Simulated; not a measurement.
Structure data:

```
Ga Ni
1.0
     2.82996    0.00000    0.00000
     0.00000    2.82996    0.00000
     0.00000    0.00000    3.00144
Ga Ni
1 1
Direct
  0.00000 0.00000 0.00000
  0.50000 0.50000 0.50000
```

What crystal do these data define?

This is GaNi. The atoms follow space group P4/mmm (No. 123); the Bravais lattice is primitive tetragonal. Cell content: 1 Ga, 1 Ni, that is 1 formula unit.

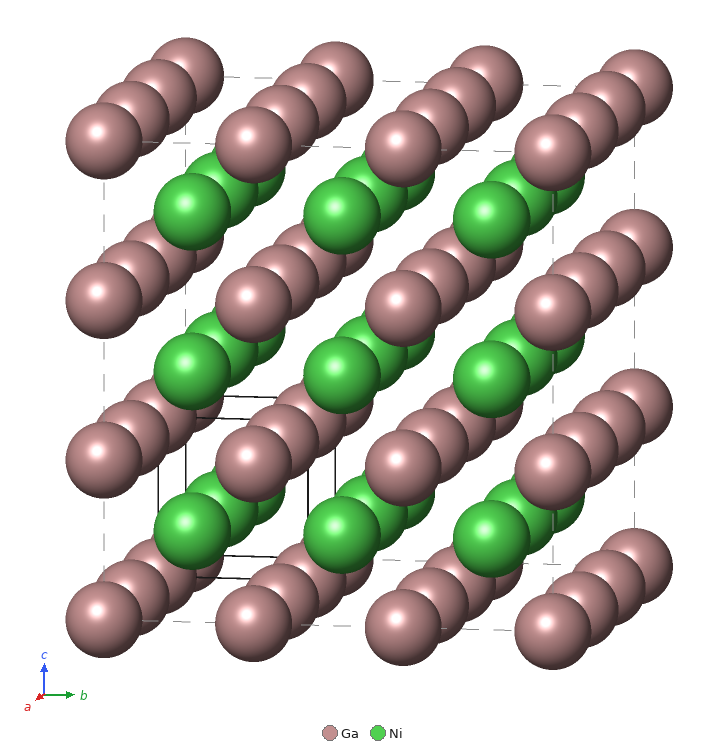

This spheres-only model is shown slightly off an axis. The picture spans 3×3×3 cells, one conventional unit cell being drawn with solid lines.

The structure comes from a structure as deposited in the Crystallography Open Database. The cell was then strained or its atoms displaced on purpose. It was run through an electronic-structure code as a DFT input.

At this level of theory the cell isn't at rest (compressed, at 6 GPa), so its distances can differ from those at equilibrium, the more so the softer the solid.

The run behind this (2 atoms in its input) took 44 s of wall time on one thread (processor not recorded). The program was a development build.
